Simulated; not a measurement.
## Geometry relaxation, with input and output: GeS (part 1 of 2)

System: GeS (Pnma, 8 atoms in the cell).
Method: DFT PBE, scalar-relativistic, plane waves, PAW, no spin polarisation.

The structure derives from a Materials Project entry. It belongs to a series of runs on one base structure; here: structure listed in a database for this formula (Pnma, No. 62). Figures and captions count atoms from 1; the log counts them from 0 in places.

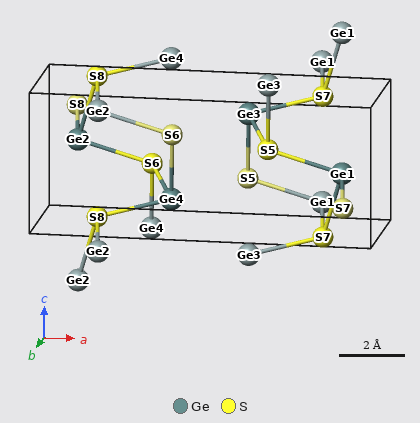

Fig. 1: The input geometry (ball-and-stick view of the cell of the calculation, seen at an oblique angle; neighbours outside the cell are drawn fainter; atoms are numbered from 1 in the order of the input).

Input
```yaml
crystal:
  lattice:
    - [10.78075161, 0.0, 0.0]
    - [0.0, 3.60314037, 0.0]
    - [0.0, 0.0, 4.52312513]
  atoms:
    - { symbol: Ge, position: [0.87224634, 0.25, 0.36689105] }
    - { symbol: Ge, position: [0.12775366, 0.75, 0.63310895] }
    - { symbol: Ge, position: [0.62775366, 0.75, 0.86689105] }
    - { symbol: Ge, position: [0.37224634, 0.25, 0.13310895] }
    - { symbol: S, position: [0.65483072, 0.25, 0.51478817] }
    - { symbol: S, position: [0.34516928, 0.75, 0.48521183] }
    - { symbol: S, position: [0.84516928, 0.75, 0.01478817] }
    - { symbol: S, position: [0.15483072, 0.25, 0.98521183] }
basis:
  ecutwfc: 420
kpoints:
  mp_grid: { grid: [4, 8, 6] }
hamiltonian:
  xc: pbe
scf:
  occupations: { method: gaussian, width: 0.02 }
output:
  forces: true
  stress: true
  eigenvalues: true
relax:
  adjacent_minimum: "off"
  f_tol: 0.01
  max_steps: 80
  cell: { stress_tol: 0.05 }
```

Hardware: 1 thread of AMD EPYC (Zen 5), 32 GiB of memory available, shared host.

Command:
```bash
dft run input.yaml --threads 1 --pin off --max-ram 2560MiB --backend cpu --events-out ev --progress --plain --runs-dir out
```

The program's output
```
Engine: dft, x86_64-unknown-linux-gnu
Pseudopotentials: kind: paw
Pseudopotential: Ge, paw, valence charge 14, recommended cutoff 420 eV (normal), Ge.paw
Pseudopotential: S, paw, valence charge 6, recommended cutoff 420 eV (normal), S.paw
Functional definition: PBE
  parameter kappa = 0.804
  parameter beta = 0.06672455060314922
  exchange = pbe_x(kappa = kappa, mu = beta*pi^2/3)
  correlation = pbe_c(beta = beta)
Crystal: 8 atoms, lattice volume = 175.699 Å³
Basis set: ecut = 420 eV, 3451 PW (Γ), exchange–correlation on 150×50×64 points (8 copies of the dense FFT grid, shifted against one another)
Bands: 48, of which v1, the nominal top of the filled ones, is band 40 counted from 1 (39 counted from 0)
Symmetry: 8 space group operations
Space group: Pnma (ITA 62), of the structure as read, at distance tolerance 5.6e-5 Å
k-points: 60 of 192
Non-local potential: Ge, projectors of the file, l = 0: 2, l = 1: 2, l = 2: 3, l = 3: 1
Non-local potential: S, projectors of the file, l = 0: 2, l = 1: 2, l = 2: 2
PAW form: soft (Blöchl's): semilocal exchange-correlation on the pseudo side does not see the compensation charge
PAW one-centre angular grid: Ge, 590 points (default); XC on 64 Gauss nodes
PAW one-centre angular grid: S, 110 points (default); XC on 64 Gauss nodes
Initial density: superposition of atomic densities (neutral atoms: chi_scale 0, normalization atom), corrected by the library's trained network
Initial wavefunctions: pseudopotential atomic-orbital guess
Functional: x = pbe(κ = 0.804, μ = 0.2195149727645171), c = pbe(β = 0.06672455060314922)
SCF iter   1: F=—  HF=-20790.296755 eV  |F-HF|=—  |Δ(HF+E_count)|=         —  Δρ=2.08e-3  dr2=1.49e-2  ethr=1.77e-3  ⟨swp⟩=6.4  Hψ=11094  notcnv=0
preconditioner: auto → Resta (q_TF=auto, 2.393 Å⁻¹)  ε∞=2.9  [insulator: Δε(μ)=1.115 eV  Ē_g=18.157 eV  σ=0.020 eV  W_gap=1.00  n_scr=44 (ndim 8)  ℏωp=25.1 eV  f_vac=0.000  D(μ)=0.00/eV (n_scr^D=0)  ε∞_Penn≈2.9]
SCF iter   2: F=—  HF=-20790.291793 eV  |F-HF|=—  |Δ(HF+E_count)|=   4.96e-3  Δρ=8.38e-4  dr2=1.34e-3  ethr=1.86e-5  ⟨swp⟩=2.5  Hψ=4485  notcnv=0  defer=177
SCF iter   3: F=—  HF=-20790.292039 eV  |F-HF|=—  |Δ(HF+E_count)|=   2.46e-4  Δρ=3.22e-4  dr2=1.61e-4  ethr=1.68e-6  ⟨swp⟩=3.0  Hψ=5102  notcnv=0  defer=177
SCF iter   4: F=—  HF=-20790.292140 eV  |F-HF|=—  |Δ(HF+E_count)|=   1.01e-4  Δρ=1.16e-4  dr2=1.90e-5  ethr=2.01e-7  ⟨swp⟩=2.0  Hψ=5103  notcnv=0  defer=177
SCF iter   5: F=—  HF=-20790.291968 eV  |F-HF|=—  |Δ(HF+E_count)|=   1.72e-4  Δρ=2.94e-5  dr2=1.54e-6  ethr=2.37e-8  ⟨swp⟩=2.0  Hψ=5103  notcnv=0  defer=177
SCF iter   6: F=—  HF=-20790.291969 eV  |F-HF|=—  |Δ(HF+E_count)|=   1.44e-6  Δρ=9.21e-6  dr2=1.21e-7  ethr=1.92e-9  ⟨swp⟩=3.0  Hψ=5103  notcnv=0  defer=177
SCF iter   7: F=-20790.291970 eV  HF=-20790.291970 eV  |F-HF|=2.95e-9  |Δ(HF+E_count)|=   1.99e-7  Δρ=1.57e-6  dr2=4.55e-9  ethr=1.25e-10  ⟨swp⟩=8.2  Hψ=11089  notcnv=0
SCF 1 converged in 7 iterations: F = -20790.291970 eV  dr2 = 4.55e-9
  greatest PAW one-centre occupation: 0.998 electrons in one spin orbital (limit 2), on the Ge atom at site 1 (counted from 0), in its partial waves of l = 2
relax step   1: F+E_penalty+E_count = -20790.29196964 eV  Δ(F+E_penalty+E_count) = +0.000e0 eV  max|allowed force component| = 2.114e-1 eV/Å  Δτ_max = 0.0000 Å  P = +1.658 GPa  Ω = 175.699 Å³  (7 SCF iters, dr2 threshold 1.00e-7 eV, accepted)
Crystal: 8 atoms, lattice volume = 178.508 Å³
Basis set: ecut = 420 eV, 3499 PW (Γ), exchange–correlation on 150×50×64 points (8 copies of the dense FFT grid, shifted against one another)
Initial density: handed on by an earlier stage of this run
Initial wavefunctions: those handed on with the density
iter 1 solved again at ethr=1.76e-5 eV; its pass at ethr=3.10e-3 eV (dr2=1.41e-2 eV) is discarded
SCF iter   1: F=—  HF=-20790.322446 eV  |F-HF|=—  |Δ(HF+E_count)|=         —  Δρ=3.20e-3  dr2=1.42e-2  ethr=1.76e-5  ⟨swp⟩=1.6  Hψ=13140  notcnv=0
preconditioner: auto → Resta (q_TF=auto, 2.387 Å⁻¹)  ε∞=2.9  [insulator: Δε(μ)=1.228 eV  Ē_g=18.089 eV  σ=0.020 eV  W_gap=1.00  n_scr=44 (ndim 8)  ℏωp=24.9 eV  f_vac=0.001  D(μ)=0.00/eV (n_scr^D=0)  ε∞_Penn≈2.9]
SCF iter   2: F=—  HF=-20790.320739 eV  |F-HF|=—  |Δ(HF+E_count)|=   1.71e-3  Δρ=1.65e-3  dr2=3.08e-3  ethr=1.76e-5  ⟨swp⟩=2.0  Hψ=3570  notcnv=0
SCF iter   3: F=—  HF=-20790.320757 eV  |F-HF|=—  |Δ(HF+E_count)|=   1.82e-5  Δρ=3.47e-4  dr2=2.24e-4  ethr=3.85e-6  ⟨swp⟩=2.6  Hψ=5055  notcnv=0
SCF iter   4: F=—  HF=-20790.320848 eV  |F-HF|=—  |Δ(HF+E_count)|=   9.14e-5  Δρ=8.39e-5  dr2=1.22e-5  ethr=2.80e-7  ⟨swp⟩=3.0  Hψ=5280  notcnv=0
SCF iter   5: F=—  HF=-20790.320852 eV  |F-HF|=—  |Δ(HF+E_count)|=   4.07e-6  Δρ=2.84e-5  dr2=1.14e-6  ethr=1.52e-8  ⟨swp⟩=2.0  Hψ=5280  notcnv=0
SCF iter   6: F=-20790.320853 eV  HF=-20790.320853 eV  |F-HF|=2.04e-7  |Δ(HF+E_count)|=   2.08e-7  Δρ=1.13e-5  dr2=2.05e-7  ethr=1.00e-9  ⟨swp⟩=5.2  Hψ=10842  notcnv=0
SCF 2 converged in 6 iterations: F = -20790.320853 eV  dr2 = 2.05e-7
  greatest PAW one-centre occupation: 0.998 electrons in one spin orbital (limit 2), on the Ge atom at site 3 (counted from 0), in its partial waves of l = 2
relax step   2: F+E_penalty+E_count = -20790.32085283 eV  Δ(F+E_penalty+E_count) = -2.888e-2 eV  max|allowed force component| = 6.189e-2 eV/Å  Δτ_max = 0.0480 Å  P = +0.353 GPa  Ω = 178.508 Å³  energy of the carried Pulay correction = -3.125e-4 eV  (6 SCF iters, dr2 threshold 8.00e-7 eV, accepted)
Crystal: 8 atoms, lattice volume = 177.623 Å³
Basis set: ecut = 420 eV, 3487 PW (Γ), exchange–correlation on 150×50×64 points (8 copies of the dense FFT grid, shifted against one another)
iter 1 solved again at ethr=4.39e-6 eV; its pass at ethr=3.10e-3 eV (dr2=3.51e-3 eV) is discarded
SCF iter   1: F=—  HF=-20790.324970 eV  |F-HF|=—  |Δ(HF+E_count)|=         —  Δρ=2.03e-3  dr2=3.71e-3  ethr=4.39e-6  ⟨swp⟩=2.2  Hψ=13366  notcnv=0
preconditioner: auto → Resta (q_TF=auto, 2.389 Å⁻¹)  ε∞=2.9  [insulator: Δε(μ)=1.167 eV  Ē_g=18.057 eV  σ=0.020 eV  W_gap=1.00  n_scr=44 (ndim 8)  ℏωp=24.9 eV  f_vac=0.000  D(μ)=0.00/eV (n_scr^D=0)  ε∞_Penn≈2.9]
SCF iter   2: F=—  HF=-20790.324747 eV  |F-HF|=—  |Δ(HF+E_count)|=   2.23e-4  Δρ=1.11e-3  dr2=1.03e-3  ethr=4.39e-6  ⟨swp⟩=2.0  Hψ=5282  notcnv=0
SCF iter   3: F=—  HF=-20790.324814 eV  |F-HF|=—  |Δ(HF+E_count)|=   6.67e-5  Δρ=1.82e-4  dr2=6.40e-5  ethr=1.29e-6  ⟨swp⟩=2.2  Hψ=5296  notcnv=0
SCF iter   4: F=—  HF=-20790.324761 eV  |F-HF|=—  |Δ(HF+E_count)|=   5.30e-5  Δρ=4.99e-5  dr2=3.60e-6  ethr=8.00e-8  ⟨swp⟩=2.0  Hψ=5280  notcnv=0
SCF iter   5: F=-20790.324763 eV  HF=-20790.324763 eV  |F-HF|=1.47e-7  |Δ(HF+E_count)|=   1.56e-6  Δρ=1.11e-5  dr2=2.18e-7  ethr=8.01e-10  ⟨swp⟩=5.9  Hψ=11167  notcnv=0
SCF 3 converged in 5 iterations: F = -20790.324763 eV  dr2 = 2.18e-7
relax step   3: F+E_penalty+E_count = -20790.32476285 eV  Δ(F+E_penalty+E_count) = -3.910e-3 eV  max|allowed force component| = 1.947e-2 eV/Å  Δτ_max = 0.0341 Å  P = -0.064 GPa  Ω = 177.623 Å³  energy of the carried Pulay correction = -2.146e-4 eV  (5 SCF iters, dr2 threshold 6.40e-7 eV, accepted)
Crystal: 8 atoms, lattice volume = 176.541 Å³
Basis set: ecut = 420 eV, 3477 PW (Γ), exchange–correlation on 150×50×64 points (8 copies of the dense FFT grid, shifted against one another)
iter 1 solved again at ethr=1.71e-6 eV; its pass at ethr=3.10e-3 eV (dr2=1.37e-3 eV) is discarded
SCF iter   1: F=—  HF=-20790.326511 eV  |F-HF|=—  |Δ(HF+E_count)|=         —  Δρ=1.21e-3  dr2=1.40e-3  ethr=1.71e-6  ⟨swp⟩=2.3  Hψ=13006  notcnv=0
preconditioner: auto → Resta (q_TF=auto, 2.391 Å⁻¹)  ε∞=2.9  [insulator: Δε(μ)=1.229 eV  Ē_g=18.083 eV  σ=0.020 eV  W_gap=1.00  n_scr=44 (ndim 8)  ℏωp=25.0 eV  f_vac=0.000  D(μ)=0.00/eV (n_scr^D=0)  ε∞_Penn≈2.9]
SCF iter   2: F=—  HF=-20790.326461 eV  |F-HF|=—  |Δ(HF+E_count)|=   5.02e-5  Δρ=6.48e-4  dr2=3.89e-4  ethr=1.71e-6  ⟨swp⟩=1.0  Hψ=2880  notcnv=0
SCF iter   3: F=—  HF=-20790.326493 eV  |F-HF|=—  |Δ(HF+E_count)|=   3.28e-5  Δρ=7.82e-5  dr2=1.10e-5  ethr=4.87e-7  ⟨swp⟩=2.0  Hψ=4080  notcnv=0
SCF iter   4: F=—  HF=-20790.326595 eV  |F-HF|=—  |Δ(HF+E_count)|=   1.02e-4  Δρ=1.93e-5  dr2=5.98e-7  ethr=1.38e-8  ⟨swp⟩=3.0  Hψ=5280  notcnv=0
SCF iter   5: F=-20790.326595 eV  HF=-20790.326595 eV  |F-HF|=3.82e-8  |Δ(HF+E_count)|=   2.28e-7  Δρ=6.91e-6  dr2=7.93e-8  ethr=1.33e-10  ⟨swp⟩=5.0  Hψ=10244  notcnv=0
SCF 4 converged in 5 iterations: F = -20790.326595 eV  dr2 = 7.93e-8
relax step   4: F+E_penalty+E_count = -20790.32659520 eV  Δ(F+E_penalty+E_count) = -1.832e-3 eV  max|allowed force component| = 2.080e-2 eV/Å  Δτ_max = 0.0213 Å  P = -0.038 GPa  Ω = 176.541 Å³  energy of the carried Pulay correction = -9.424e-5 eV  (5 SCF iters, dr2 threshold 1.07e-7 eV, accepted)
Crystal: 8 atoms, lattice volume = 175.981 Å³
Basis set: ecut = 420 eV, 3453 PW (Γ), exchange–correlation on 150×50×64 points (8 copies of the dense FFT grid, shifted against one another)
iter 1 solved again at ethr=2.70e-7 eV; its pass at ethr=3.10e-3 eV (dr2=2.16e-4 eV) is discarded
SCF iter   1: F=—  HF=-20790.326980 eV  |F-HF|=—  |Δ(HF+E_count)|=         —  Δρ=4.39e-4  dr2=2.17e-4  ethr=2.70e-7  ⟨swp⟩=2.9  Hψ=12982  notcnv=0
preconditioner: auto → Resta (q_TF=auto, 2.392 Å⁻¹)  ε∞=2.9  [insulator: Δε(μ)=1.239 eV  Ē_g=18.085 eV  σ=0.020 eV  W_gap=1.00  n_scr=44 (ndim 8)  ℏωp=25.0 eV  f_vac=0.000  D(μ)=0.00/eV (n_scr^D=0)  ε∞_Penn≈2.9]
SCF iter   2: F=—  HF=-20790.326965 eV  |F-HF|=—  |Δ(HF+E_count)|=   1.48e-5  Δρ=2.37e-4  dr2=6.05e-5  ethr=2.70e-7  ⟨swp⟩=1.0  Hψ=2882  notcnv=0
SCF iter   3: F=—  HF=-20790.327102 eV  |F-HF|=—  |Δ(HF+E_count)|=   1.37e-4  Δρ=3.69e-5  dr2=3.59e-6  ethr=7.56e-8  ⟨swp⟩=2.2  Hψ=3858  notcnv=0
SCF iter   4: F=—  HF=-20790.327100 eV  |F-HF|=—  |Δ(HF+E_count)|=   1.98e-6  Δρ=9.62e-6  dr2=1.66e-7  ethr=4.49e-9  ⟨swp⟩=2.0  Hψ=3740  notcnv=0
SCF iter   5: F=-20790.327100 eV  HF=-20790.327100 eV  |F-HF|=2.86e-9  |Δ(HF+E_count)|=   1.04e-7  Δρ=3.12e-6  dr2=1.38e-8  ethr=3.38e-11  ⟨swp⟩=4.1  Hψ=9203  notcnv=0
SCF 5 converged in 5 iterations: F = -20790.327100 eV  dr2 = 1.38e-8
relax step   5: F+E_penalty+E_count = -20790.32710002 eV  Δ(F+E_penalty+E_count) = -5.048e-4 eV  max|allowed force component| = 1.500e-2 eV/Å  Δτ_max = 0.0091 Å  P = +0.020 GPa  Ω = 175.981 Å³  energy of the carried Pulay correction = -3.161e-5 eV  (5 SCF iters, dr2 threshold 2.70e-8 eV, accepted)
Crystal: 8 atoms, lattice volume = 176.078 Å³
Basis set: ecut = 420 eV, 3459 PW (Γ), exchange–correlation on 150×50×64 points (8 copies of the dense FFT grid, shifted against one another)
iter 1 solved again at ethr=2.70e-7 eV; its pass at ethr=3.10e-3 eV (dr2=2.16e-4 eV) is discarded
SCF iter   1: F=—  HF=-20790.327301 eV  |F-HF|=—  |Δ(HF+E_count)|=         —  Δρ=4.43e-4  dr2=2.21e-4  ethr=2.70e-7  ⟨swp⟩=2.8  Hψ=12952  notcnv=0
preconditioner: auto → Resta (q_TF=auto, 2.392 Å⁻¹)  ε∞=2.9  [insulator: Δε(μ)=1.243 eV  Ē_g=18.085 eV  σ=0.020 eV  W_gap=1.00  n_scr=44 (ndim 8)  ℏωp=25.0 eV  f_vac=0.000  D(μ)=0.00/eV (n_scr^D=0)  ε∞_Penn≈2.9]
SCF iter   2: F=—  HF=-20790.327285 eV  |F-HF|=—  |Δ(HF+E_count)|=   1.62e-5  Δρ=2.22e-4  dr2=4.11e-5  ethr=2.70e-7  ⟨swp⟩=2.0  Hψ=3700  notcnv=0
SCF iter   3: F=—  HF=-20790.327422 eV  |F-HF|=—  |Δ(HF+E_count)|=   1.37e-4  Δρ=4.85e-5  dr2=2.60e-6  ethr=5.14e-8  ⟨swp⟩=2.5  Hψ=4561  notcnv=0
SCF iter   4: F=—  HF=-20790.327422 eV  |F-HF|=—  |Δ(HF+E_count)|=   2.51e-8  Δρ=8.62e-6  dr2=1.60e-7  ethr=3.25e-9  ⟨swp⟩=2.8  Hψ=4968  notcnv=0
SCF iter   5: F=-20790.327422 eV  HF=-20790.327422 eV  |F-HF|=2.95e-9  |Δ(HF+E_count)|=   2.44e-9  Δρ=3.46e-6  dr2=1.72e-8  ethr=2.27e-11  ⟨swp⟩=5.0  Hψ=10634  notcnv=0
SCF 6 converged in 5 iterations: F = -20790.327422 eV  dr2 = 1.72e-8
relax step   6: F+E_penalty+E_count = -20790.32742211 eV  Δ(F+E_penalty+E_count) = -3.221e-4 eV  max|allowed force component| = 1.044e-2 eV/Å  Δτ_max = 0.0089 Å  P = +0.015 GPa  Ω = 176.078 Å³  energy of the carried Pulay correction = -4.244e-5 eV  (5 SCF iters, dr2 threshold 1.81e-8 eV, accepted)
Crystal: 8 atoms, lattice volume = 176.216 Å³
iter 1 solved again at ethr=1.21e-7 eV; its pass at ethr=3.10e-3 eV (dr2=9.68e-5 eV) is discarded
SCF iter   1: F=—  HF=-20790.327400 eV  |F-HF|=—  |Δ(HF+E_count)|=         —  Δρ=2.82e-4  dr2=9.43e-5  ethr=1.21e-7  ⟨swp⟩=2.2  Hψ=12405  notcnv=0
preconditioner: auto → Resta (q_TF=auto, 2.392 Å⁻¹)  ε∞=2.9  [insulator: Δε(μ)=1.242 eV  Ē_g=18.085 eV  σ=0.020 eV  W_gap=1.00  n_scr=44 (ndim 8)  ℏωp=25.0 eV  f_vac=0.000  D(μ)=0.00/eV (n_scr^D=0)  ε∞_Penn≈2.9]
SCF iter   2: F=—  HF=-20790.327522 eV  |F-HF|=—  |Δ(HF+E_count)|=   1.21e-4  Δρ=1.36e-4  dr2=1.34e-5  ethr=1.18e-7  ⟨swp⟩=2.0  Hψ=3699  notcnv=0
SCF iter   3: F=—  HF=-20790.327526 eV  |F-HF|=—  |Δ(HF+E_count)|=   4.35e-6  Δρ=3.62e-5  dr2=1.23e-6  ethr=1.67e-8  ⟨swp⟩=2.4  Hψ=4395  notcnv=0
SCF iter   4: F=—  HF=-20790.327525 eV  |F-HF|=—  |Δ(HF+E_count)|=   9.08e-7  Δρ=5.62e-6  dr2=7.96e-8  ethr=1.54e-9  ⟨swp⟩=2.0  Hψ=3753  notcnv=0
SCF iter   5: F=-20790.327525 eV  HF=-20790.327525 eV  |F-HF|=1.22e-9  |Δ(HF+E_count)|=   1.04e-9  Δρ=1.98e-6  dr2=6.13e-9  ethr=8.56e-12  ⟨swp⟩=3.0  Hψ=11172  notcnv=0
SCF 7 converged in 5 iterations: F = -20790.327525 eV  dr2 = 6.13e-9
relax step   7: F+E_penalty+E_count = -20790.32752524 eV  Δ(F+E_penalty+E_count) = -1.031e-4 eV  max|allowed force component| = 1.684e-3 eV/Å  Δτ_max = 0.0061 Å  P = -0.001 GPa  Ω = 176.216 Å³  energy of the carried Pulay correction = -5.794e-5 eV  (5 SCF iters, dr2 threshold 6.85e-9 eV, accepted)
Basis set: ecut = 420 eV, 3459 PW (Γ), exchange–correlation on 150×50×60 points (8 copies of the dense FFT grid, shifted against one another)
Initial wavefunctions: pseudopotential atomic-orbital guess (no wavefunctions were taken with the density)
iter 1 solved again at ethr=6.36e-8 eV; its pass at ethr=3.10e-3 eV (dr2=5.09e-5 eV) is discarded
SCF iter   1: F=—  HF=-20790.321420 eV  |F-HF|=—  |Δ(HF+E_count)|=         —  Δρ=5.06e-4  dr2=9.90e-6  ethr=6.36e-8  ⟨swp⟩=3.0  Hψ=17797  notcnv=0
SCF iter   2: F=—  HF=-20790.326060 eV  |F-HF|=—  |Δ(HF+E_count)|=   4.64e-3  Δρ=2.55e-4  dr2=2.49e-6  ethr=1.24e-8  ⟨swp⟩=2.0  Hψ=3996  notcnv=0
SCF iter   3: F=—  HF=-20790.327583 eV  |F-HF|=—  |Δ(HF+E_count)|=   1.52e-3  Δρ=1.94e-5  dr2=2.17e-7  ethr=3.11e-9  ⟨swp⟩=2.0  Hψ=3968  notcnv=0
SCF iter   4: F=—  HF=-20790.327590 eV  |F-HF|=—  |Δ(HF+E_count)|=   7.28e-6  Δρ=1.70e-6  dr2=3.00e-9  ethr=2.71e-10  ⟨swp⟩=2.0  Hψ=3802  notcnv=0
SCF iter   5: F=—  HF=-20790.327590 eV  |F-HF|=—  |Δ(HF+E_count)|=   3.68e-8  Δρ=4.71e-7  dr2=5.19e-10  ethr=3.75e-12  ⟨swp⟩=2.0  Hψ=5280  notcnv=0
SCF iter   6: F=—  HF=-20790.327590 eV  |F-HF|=—  |Δ(HF+E_count)|=  2.04e-10  Δρ=2.63e-7  dr2=2.03e-10  ethr=1.00e-12  ⟨swp⟩=2.2  Hψ=4292  notcnv=0
SCF iter   7: F=-20790.327590 eV  HF=-20790.327590 eV  |F-HF|=7.28e-12  |Δ(HF+E_count)|=  1.60e-10  Δρ=3.10e-8  dr2=2.05e-12  ethr=1.00e-12  ⟨swp⟩=4.0  Hψ=9120  notcnv=0
SCF 8 converged in 7 iterations: F = -20790.327590 eV  dr2 = 2.05e-12
relax step   8: F+E_penalty+E_count = -20790.32759047 eV  Δ(F+E_penalty+E_count) = -6.523e-5 eV  max|allowed force component| = 1.695e-3 eV/Å  Δτ_max = 0.0000 Å  P = -0.001 GPa  Ω = 176.216 Å³  stress off target by 1.47e-2 GPa  SCF on the basis re-selected at this cell (its energy is not comparable with the rows above)  (7 SCF iters)
```

Time and hardware: the PBE cell relaxation behind this (8 atoms in its input) took 94 s of wall time on one thread of AMD EPYC 9R45 (Zen 5). The machine was shared, so the time is rough. The program was a development build.
